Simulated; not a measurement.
Read the following structure.

```cif
data_structure
_symmetry_space_group_name_H-M 'P 1'
_symmetry_Int_Tables_number 1
_cell_length_a 6.1192
_cell_length_b 6.1192
_cell_length_c 12.1028
_cell_angle_alpha 90.000
_cell_angle_beta 90.000
_cell_angle_gamma 90.000
_cell_volume 453.18
loop_
_atom_site_label
_atom_site_type_symbol
_atom_site_fract_x
_atom_site_fract_y
_atom_site_fract_z
_atom_site_occupancy
Ge1 Ge 0.00000 0.00000 0.00000 1
Sb1 Sb 0.50000 0.50000 0.00000 1
Sb2 Sb 0.50000 0.00000 0.25000 1
Te1 Te 0.00000 0.50000 0.00162 1
Te2 Te 0.00000 0.00000 0.24816 1
Te3 Te 0.00000 0.50000 0.49838 1
Te4 Te 0.50000 0.50000 0.25184 1
Ge2 Ge 0.50000 0.50000 0.50000 1
Sb3 Sb 0.00000 0.00000 0.50000 1
Sb4 Sb 0.00000 0.50000 0.75000 1
Te5 Te 0.50000 0.00000 0.50162 1
Te6 Te 0.50000 0.50000 0.74816 1
Te7 Te 0.50000 0.00000 0.99838 1
Te8 Te 0.00000 0.00000 0.75184 1
```

**What crystal do these data define?**

Its composition is GeSb₂Te₄. The space group is I-4m2 (No. 119); the lattice is body-centred tetragonal. Cell content: 2 Ge, 4 Sb, 8 Te, that is 2 formula units. Around each Ge lie six Te in an octahedral arrangement at 3.00 to 3.06 Å. Sb is coordinated by six Te in an octahedral arrangement at 3.05 to 3.06 Å. Te takes two kinds of site: 4f with three Sb and two Ge in a square pyramidal arrangement (3.05 to 3.06 Å to Sb, 3.06 Å to Ge); 4e with three Sb and one Ge in a square planar arrangement (3.05 to 3.06 Å to Sb, 3.00 Å to Ge). The bonds build a three-dimensional framework.

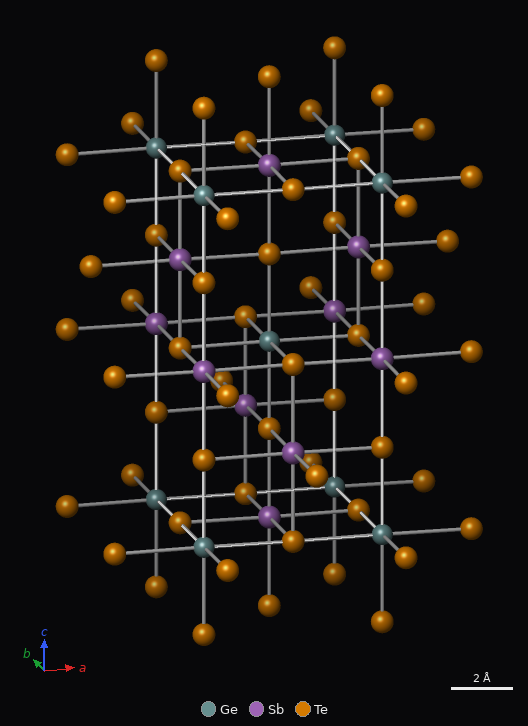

Ball-and-stick model, viewed slightly off an axis. The parallelepiped is the conventional unit cell. Some neighbours outside the box are added.

The cell started as a structure listed in the Materials Project. Earlier steps of the study, as a rule a relaxation of our own, may have changed the cell and positions, so they can lie some per cent off the listed ones. The program was used for an electronic-structure calculation on it.

Run time: the PBEsol single point behind this (7 atoms in its input) took 88 s of wall time on 2 threads of AMD EPYC 7R43 (Zen 3), with a peak memory of 0.98 GiB. Command: `dft run input.yaml --threads 2 --pin off --max-ram 5120MiB --backend cpu --events-out ev --progress --plain --runs-dir out`. The host was shared, so the time is rough. The program was a development build.
